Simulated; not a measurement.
**Two runs on SiO2**

System: SiO2 (9 atoms in the cell).
Method of the first run: DFT PBE, scalar-relativistic, plane waves, PAW, no spin polarisation.

The structure derives from an entry of the Crystallography Open Database. Text and figures count atoms from 1; the logs count them from 0 in places.

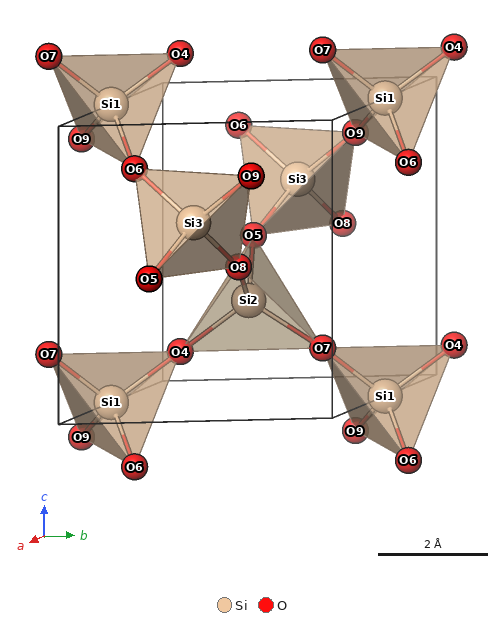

Figure 1. The structure as given in the input (polyhedral view of the cell of the calculation, seen slightly off an axis; polyhedra are completed across the faces of the cell; atoms are numbered from 1 in the order of the input). An atom can appear more than once, as a periodic image.

## The input, the first run
```yaml
crystal:
  lattice:
    - [5.1048960585, 0.0, 0.0]
    - [-2.5524480292, 4.4209696703, 0.0]
    - [0.0, 0.0, 5.5846859247]
  atoms:
    - { symbol: Si, position: [0.4931618541, 0.0, 0.0] }
    - { symbol: Si, position: [0.5068381459, 0.5068381459, 0.3333333333] }
    - { symbol: Si, position: [0.0, 0.4931618541, 0.6666666667] }
    - { symbol: O, position: [0.4159266453, 0.2225608142, 0.1547258731] }
    - { symbol: O, position: [0.2225608142, 0.4159266453, 0.5119407935] }
    - { symbol: O, position: [0.7774391858, 0.1933658311, 0.8213925398] }
    - { symbol: O, position: [0.5840733547, 0.8066341689, 0.1786074602] }
    - { symbol: O, position: [0.8066341689, 0.5840733547, 0.4880592065] }
    - { symbol: O, position: [0.1933658311, 0.7774391858, 0.8452741269] }
basis:
  ecutwfc: 420
kpoints:
  mp_grid: { grid: [6, 6, 4] }
hamiltonian:
  xc: pbe
scf:
  occupations: { method: gaussian, width: 0.05 }
output:
  forces: true
  stress: true
  eigenvalues: true
```

Command:
```bash
dft run input.yaml --threads 2 --pin off --max-ram 5120MiB --backend cpu --events-out ev --progress --plain --runs-dir out
```

Hardware: 2 threads of Intel Xeon @ 2.60GHz (Ice Lake), 24 GiB of memory available, shared host.

## Output, shortened to warnings, some set-up lines, iterations and results (the first run)
```
Basis set: ecut = 420 eV, 2485 PW (Γ), exchange–correlation on 72×72×80 points (8 copies of the dense FFT grid, shifted against one another)
Symmetry: 6 space group operations
k-points: 24 of 144 (time reversal used)
Initial density: superposition of atomic densities (neutral atoms: chi_scale 0, normalization atom), corrected by the library's trained network
[...]
SCF iter   1: F=—  HF=-5322.194577 eV  |F-HF|=—  |Δ(HF+E_count)|=         —  Δρ=1.74e-3  dr2=2.46e-3  ethr=1.77e-3  ⟨swp⟩=6.5  Hψ=4283  notcnv=0  defer=21
SCF iter   2: F=—  HF=-5322.196181 eV  |F-HF|=—  |Δ(HF+E_count)|=   1.60e-3  Δρ=5.98e-4  dr2=1.89e-4  ethr=5.13e-6  ⟨swp⟩=2.2  Hψ=1550  notcnv=0  defer=29
SCF iter   3: F=—  HF=-5322.196556 eV  |F-HF|=—  |Δ(HF+E_count)|=   3.75e-4  Δρ=2.59e-4  dr2=4.90e-5  ethr=3.95e-7  ⟨swp⟩=2.8  Hψ=1403  notcnv=0  defer=13
SCF iter   4: F=—  HF=-5322.196682 eV  |F-HF|=—  |Δ(HF+E_count)|=   1.26e-4  Δρ=4.07e-5  dr2=2.06e-6  ethr=1.02e-7  ⟨swp⟩=2.1  Hψ=1179  notcnv=0  defer=13
SCF iter   5: F=—  HF=-5322.196684 eV  |F-HF|=—  |Δ(HF+E_count)|=   2.16e-6  Δρ=8.41e-6  dr2=1.43e-7  ethr=4.30e-9  ⟨swp⟩=3.0  Hψ=1522  notcnv=0  defer=13
SCF iter   6: F=-5322.196684 eV  HF=-5322.196684 eV  |F-HF|=7.10e-9  |Δ(HF+E_count)|=   1.99e-7  Δρ=1.73e-6  dr2=5.45e-9  ethr=2.08e-10  ⟨swp⟩=9.0  Hψ=3349  notcnv=0
SCF 1 converged in 6 iterations: F = -5322.196684 eV  dr2 = 5.45e-9
SCF converged after 6 iterations
Free energy (F): -5322.196684 eV
Harris-Foulkes:  -5322.196684 eV  (|F-HF|=7.10e-9)
Internal energy: -5322.196684 eV  (E = F + TS)
E sigma→0 (E₀):  -5322.196684 eV
Fermi energy:    4.403523 eV
--- Per-component energies (eV) ---
  E_band       = -249.512620
  E_kinetic    = 1203.712756
  E_local      = -3184.119490  (includes V_loc(G=0)·N_el)
  E_nonlocal   = 359.178300
  E_hartree    = 1155.250186
  E_xc         = -611.254614
  E_vxc        = -709.299674  (∫ρ·V_xc dr)
  E_paw        = -2493.465145  (= ΣΔE_a)
  E_vpaw       = -229.500655  (= ΣTr[D̂ρ^β])
  E_aug_tail   = 0.015523  (compensation charges beyond the density's cutoff)
  E_ewald      = -1751.514200
  E_smearing   = -0.000000  (= −TS)
  E_closure    = -0.000000  (closes the sum)
  Σ components = -5322.196684   (vs F -5322.196684, Δ=0.00e0)
--- Forces (eV/Å), atoms counted from 1 ---
  atom   1  Si    -0.00921977     0.00000000     0.00000000
  atom   2  Si     0.00460989     0.00798456     0.00000000
  atom   3  Si     0.00460989    -0.00798456     0.00000000
  atom   4  O      0.02234892     0.02094478    -0.00358100
  atom   5  O      0.00696425     0.02982712     0.00358100
  atom   6  O     -0.02931317     0.00888234    -0.00358100
  atom   7  O     -0.02931317    -0.00888234     0.00358100
  atom   8  O      0.00696425    -0.02982712    -0.00358100
  atom   9  O      0.02234892    -0.02094478     0.00358100
  max |Σ_I F_I| component: 1.39e-17 eV/Å
--- Stress (GPa, compression-positive) ---
       -0.708816      -0.000000       0.000000
       -0.000000      -0.708816      -0.000000
        0.000000       0.000000      -0.696287
  P = ⅓ Tr σ = -0.7046 GPa (-7.046 kbar)
```

The input of the second run differs as follows (lines with − go, lines with + come):
```diff
-  mp_grid: { grid: [6, 6, 4] }
+  mp_grid: { grid: [5, 5, 3] }
```

What does this change do to the results?

The free energy of the second run is 0.10 meV per atom higher, which measures how much it depends on this numerical setting. The number of SCF iterations is the same. The irreducible k-points go from 24 to 12.

## Output, shortened to warnings, some set-up lines, iterations and results (the second run)
```
Basis set: ecut = 420 eV, 2485 PW (Γ), exchange–correlation on 72×72×80 points (8 copies of the dense FFT grid, shifted against one another)
Symmetry: 6 space group operations
k-points: 12 of 75 (time reversal used)
Initial density: superposition of atomic densities (neutral atoms: chi_scale 0, normalization atom), corrected by the library's trained network
[...]
SCF iter   1: F=—  HF=-5322.193589 eV  |F-HF|=—  |Δ(HF+E_count)|=         —  Δρ=1.72e-3  dr2=2.40e-3  ethr=1.77e-3  ⟨swp⟩=6.6  Hψ=2145  notcnv=0  defer=11
SCF iter   2: F=—  HF=-5322.195304 eV  |F-HF|=—  |Δ(HF+E_count)|=   1.72e-3  Δρ=5.90e-4  dr2=1.85e-4  ethr=5.01e-6  ⟨swp⟩=2.3  Hψ=798  notcnv=0  defer=20
SCF iter   3: F=—  HF=-5322.195693 eV  |F-HF|=—  |Δ(HF+E_count)|=   3.89e-4  Δρ=2.45e-4  dr2=4.52e-5  ethr=3.86e-7  ⟨swp⟩=2.9  Hψ=718  notcnv=0  defer=9
SCF iter   4: F=—  HF=-5322.195803 eV  |F-HF|=—  |Δ(HF+E_count)|=   1.10e-4  Δρ=4.18e-5  dr2=2.13e-6  ethr=9.43e-8  ⟨swp⟩=2.0  Hψ=584  notcnv=0  defer=9
SCF iter   5: F=—  HF=-5322.195805 eV  |F-HF|=—  |Δ(HF+E_count)|=   2.21e-6  Δρ=8.30e-6  dr2=1.37e-7  ethr=4.43e-9  ⟨swp⟩=3.0  Hψ=762  notcnv=0  defer=9
SCF iter   6: F=-5322.195805 eV  HF=-5322.195805 eV  |F-HF|=7.35e-9  |Δ(HF+E_count)|=   1.93e-7  Δρ=1.75e-6  dr2=5.74e-9  ethr=2.08e-10  ⟨swp⟩=9.9  Hψ=1693  notcnv=0
SCF 1 converged in 6 iterations: F = -5322.195805 eV  dr2 = 5.74e-9
SCF converged after 6 iterations
Free energy (F): -5322.195805 eV
Harris-Foulkes:  -5322.195805 eV  (|F-HF|=7.35e-9)
Internal energy: -5322.195805 eV  (E = F + TS)
E sigma→0 (E₀):  -5322.195805 eV
Fermi energy:    4.398461 eV
--- Per-component energies (eV) ---
  E_band       = -249.513135
  E_kinetic    = 1203.733079
  E_local      = -3184.121282  (includes V_loc(G=0)·N_el)
  E_nonlocal   = 359.160637
  E_hartree    = 1155.250520
  E_xc         = -611.259871
  E_vxc        = -709.306478  (∫ρ·V_xc dr)
  E_paw        = -2493.460211  (= ΣΔE_a)
  E_vpaw       = -229.495805  (= ΣTr[D̂ρ^β])
  E_aug_tail   = 0.015522  (compensation charges beyond the density's cutoff)
  E_ewald      = -1751.514200
  E_smearing   = -0.000000  (= −TS)
  E_closure    = 0.000000  (closes the sum)
  Σ components = -5322.195805   (vs F -5322.195805, Δ=0.00e0)
--- Forces (eV/Å), atoms counted from 1 ---
  atom   1  Si    -0.00923658     0.00000000    -0.00000000
  atom   2  Si     0.00461829     0.00799912    -0.00000000
  atom   3  Si     0.00461829    -0.00799912     0.00000000
  atom   4  O      0.02231812     0.02096605    -0.00355728
  atom   5  O      0.00699807     0.02981108     0.00355728
  atom   6  O     -0.02931619     0.00884503    -0.00355728
  atom   7  O     -0.02931619    -0.00884503     0.00355728
  atom   8  O      0.00699807    -0.02981108    -0.00355728
  atom   9  O      0.02231812    -0.02096605     0.00355728
  max |Σ_I F_I| component: 3.12e-17 eV/Å
--- Stress (GPa, compression-positive) ---
       -0.710272      -0.000000      -0.000000
       -0.000000      -0.710272       0.000000
        0.000000       0.000000      -0.699045
  P = ⅓ Tr σ = -0.7065 GPa (-7.065 kbar)
```

## The two runs side by side

```csv
quantity,the first run,the second run
outcome,converged,converged
free energy per atom (eV),−591.3552,−591.3551
gap on the mesh (eV),5.54,5.55
pressure (GPa),−0.70,−0.71
largest force (eV/Å),0.031,0.031
SCF iterations,6,6
irreducible k-points,24,12
plane waves at Γ,2485,2485
wall time (shared host),2.9 s,1.7 s
```

For the second run: These settings are looser than, or depart from, a standard set-up, so the numbers are not reference values for this system. The mesh needn't hold the band edges, so the true gap of this method can differ.
